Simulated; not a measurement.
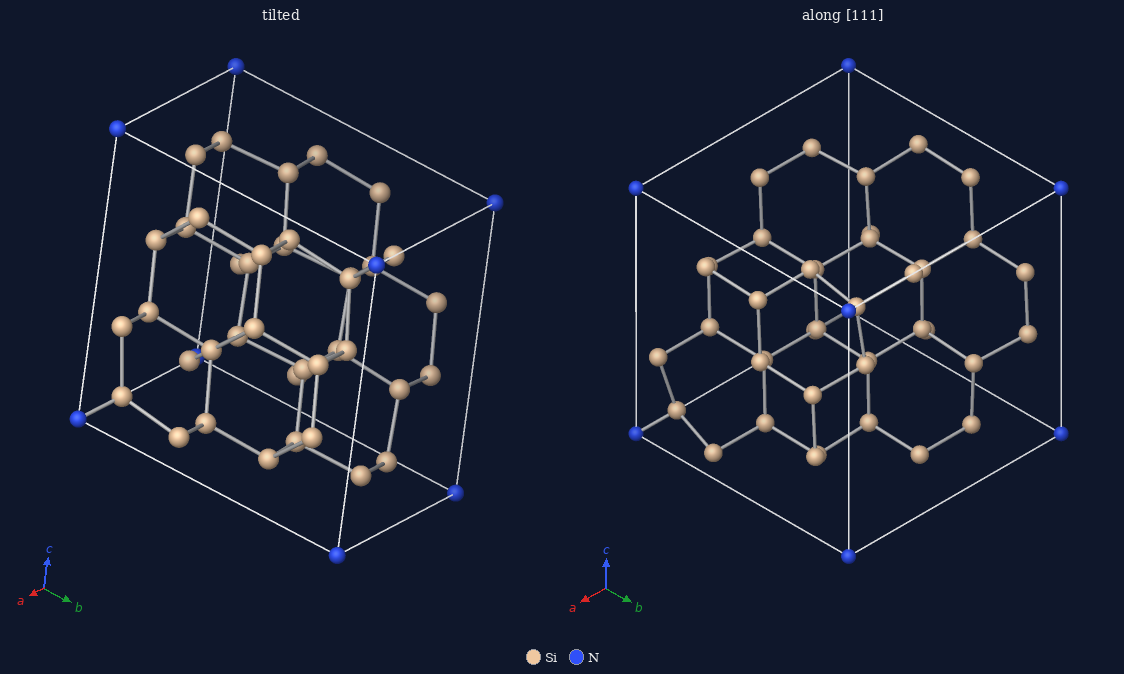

View slightly off an axis and along [111], drawn as a ball-and-stick model. The box is the simulation cell; atoms on or close to its faces, edges and corners are drawn wherever they repeat.

The solid is Si32N. The cell has 33 atoms, namely 32 Si, 1 N.

Provenance: a structure listed in the Materials Project, repeated into a supercell with a point defect put in. The atoms were relaxed in a fixed cell with DFT PBEsol, scalar-relativistic, plane waves, PAW.

The PBEsol relaxation behind this (33 atoms in its input) took 3.9 min (wall time) on 4 threads of virtual AMD Turin (Zen 5), with a peak memory of 1.9 GiB. The host was shared, so the time is rough. The program was a development build.
